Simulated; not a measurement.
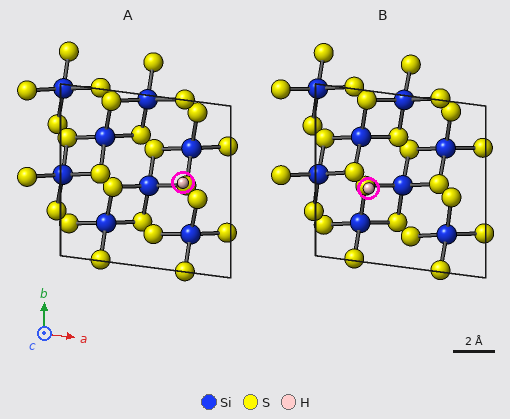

The two relaxed end points of a path for a defect cell of composition Si₈HS₁₆ (25 atoms in the cell). The picture is a ball-and-stick view of the simulation cell (origin moved), seen along the c axis. The moving atom is ringed, with any periodic copies. Bonds to atoms that aren't drawn are left out.

All numbers below come from DFT PBE, scalar-relativistic, plane waves, PAW.

Run with plane-wave cutoff 420 eV; k-point mesh 2 × 2 × 2; Gaussian smearing 0.02 eV; spin collinear; 3 movable images; climbing image.

Start:
```
Si S H
1.0
     6.36941    0.00000    5.59267
    -6.36941    0.00000    5.59267
     0.00000  -11.08759    0.00000
Si S H
8 16 1
Direct
  0.37847 0.87438 0.49449
  0.37289 0.37376 0.00720
  0.87700 0.37562 0.49691
  0.87045 0.87595 0.00473
  0.12851 0.62427 0.49459
  0.12059 0.12614 0.00474
  0.62713 0.12587 0.49682
  0.62280 0.62365 0.00716
  0.41302 0.58369 0.11763
  0.41321 0.08657 0.60261
  0.90754 0.08888 0.11180
  0.91633 0.58950 0.60273
  0.08946 0.41025 0.38904
  0.08134 0.91513 0.89547
  0.59243 0.91345 0.38888
  0.58624 0.41038 0.90050
  0.15458 0.34633 0.90621
  0.16030 0.84238 0.39343
  0.65028 0.84191 0.90613
  0.65826 0.34467 0.39659
  0.34824 0.65472 0.59377
  0.33920 0.15362 0.10552
  0.84459 0.15809 0.59873
  0.84297 0.65742 0.10550
  0.32781 0.66718 0.85769
```

End:
```
Si S H
1.0
     6.36941    0.00000    5.59267
    -6.36941    0.00000    5.59267
     0.00000  -11.08759    0.00000
Si S H
8 16 1
Direct
  0.37300 0.87438 0.49691
  0.37955 0.37405 0.00473
  0.87153 0.37562 0.49449
  0.87711 0.87624 0.00720
  0.12149 0.62573 0.49459
  0.12941 0.12386 0.00474
  0.62287 0.12413 0.49682
  0.62720 0.62635 0.00716
  0.40703 0.59258 0.10550
  0.40541 0.09191 0.59873
  0.91080 0.09638 0.10552
  0.90176 0.59528 0.59377
  0.08970 0.40762 0.39343
  0.09542 0.90367 0.90621
  0.59174 0.90533 0.39659
  0.59972 0.40809 0.90613
  0.16866 0.33487 0.89547
  0.16054 0.83975 0.38904
  0.66376 0.83962 0.90050
  0.65757 0.33655 0.38888
  0.33367 0.66050 0.60273
  0.34246 0.16112 0.11180
  0.83679 0.16343 0.60261
  0.83698 0.66631 0.11763
  0.92219 0.58282 0.85769
```

What barrier does the band find between them, and by what path?

Answer. The two ends have the same energy, and the highest point, image 2, lies 0.039 eV above the start. The H atom travels furthest, 3.42 Å from end to end, roughly along [−3 −1 0], on a straight line. At the highest image its nearest neighbour (S) is 2.52 Å away, against 2.93 Å at the start. The band converged in 2 iterations, with a climbing image at the top.

Energies of the converged images:

| image | path (Å) | E (eV) |
| --- | --- | --- |
| 0 | 0.00 | 0.000 |
| 1 | 0.85 | 0.021 |
| 2 | 1.70 | 0.039 |
| 3 | 2.56 | 0.021 |
| 4 | 3.41 | 0.000 |

The geometry at the top of the path:

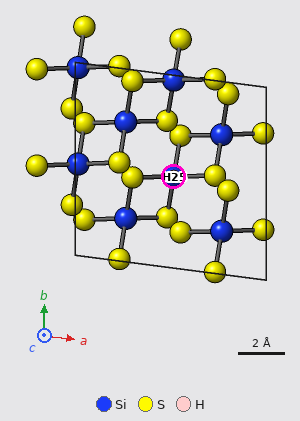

Limits of the set-up: the periodic images lie only 8.5 Å apart, so the values are limited by the cell's size.

Cost: 3.4 min on 4 threads of AMD EPYC 7B13 (Zen 3), on a shared host, peak memory 3.8 GiB.
